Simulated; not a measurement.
System: Ca₃PbO, space group Pm-3m (No. 221).

The given structure:
```yaml
crystal:
  lattice:
    - [4.84700, 0.00000, 0.00000]
    - [0.00000, 4.84700, 0.00000]
    - [0.00000, 0.00000, 4.84700]
  atoms:
    - { symbol: Ca, position: [0.00000, 0.50000, 0.50000] }
    - { symbol: Ca, position: [0.50000, 0.00000, 0.50000] }
    - { symbol: Ca, position: [0.50000, 0.50000, 0.00000] }
    - { symbol: Pb, position: [0.00000, 0.00000, 0.00000] }
    - { symbol: O, position: [0.50000, 0.50000, 0.50000] }
```

Calculation: all atoms of one element of a crystal moved along a line, all else fixed, by plane-wave density functional theory with PAW datasets, free energies less that of the undisturbed cell; scalar-relativistic. Level: PBEsol, no spin polarisation.

- wave cutoff: 420 eV
- k mesh: 10×10×10
- occupations: Gaussian
- smearing width: 0.15 eV
- k shift: (0, 0, 0) (mesh steps)
- start: as given
- moved element: Ca
- direction: (−1, 0, 0) (Cartesian unit vector)

The points at displacement −0.075, −0.025, 0.05 and 0.1 follow from computed ones by symmetry.

Describe the result: the energy change against displacement. The displacement takes the values −0.1000, −0.0750, −0.0500, −0.0250, 0.0000, 0.0250, 0.0375, 0.0500, 0.0625, 0.0750, 0.0875, 0.1000 Å.

The energy rises on both sides of the starting structure, which is therefore the lowest of these points. The energy change is 0.0256 eV/cell at displacement −0.1000 Å and 0.0256 eV/cell at 0.1000 Å; the lowest computed point is at displacement 0.0000 Å (0.0000 eV/cell), and no other minimum shows. The harmonic force constant k (E = k x²/2 near the start) is 5.01 eV/Å².

```tsv
displacement (Å)	energy change (eV/cell)
-0.1000	0.0256
-0.0750	0.0143
-0.0500	0.0063
-0.0250	0.0016
0.0000	0.0000
0.0250	0.0016
0.0375	0.0035
0.0500	0.0063
0.0625	0.0099
0.0750	0.0143
0.0875	0.0195
0.1000	0.0256
```

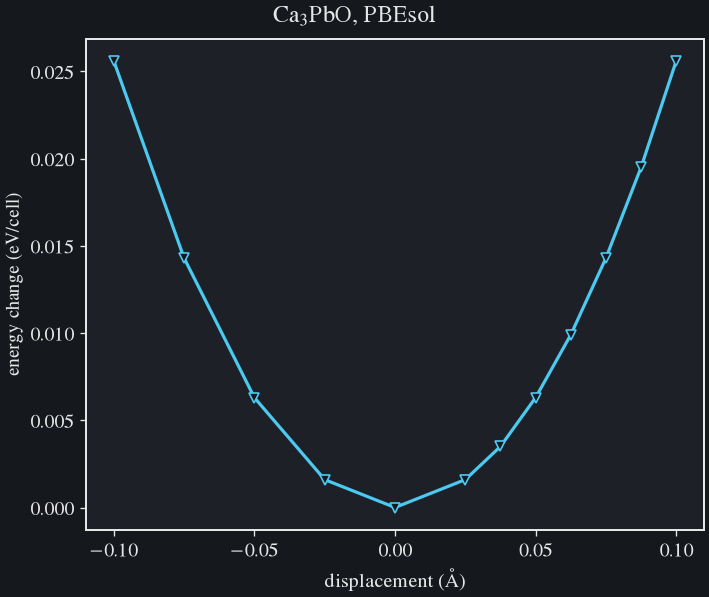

Keep in mind: reference crystal is not relaxed.

Timing: 8 of the runs behind this (PBEsol single point; inputs of 5 atoms) took 9.8 to 51 s of wall time each (median 38 s), on one thread of Arm Neoverse V2. Launch command: `dft run input.yaml --threads 1 --pin off --max-ram 2560MiB --backend cpu --events-out ev --progress --plain --runs-dir out`. The hosts were shared with other jobs. The program was a development build.
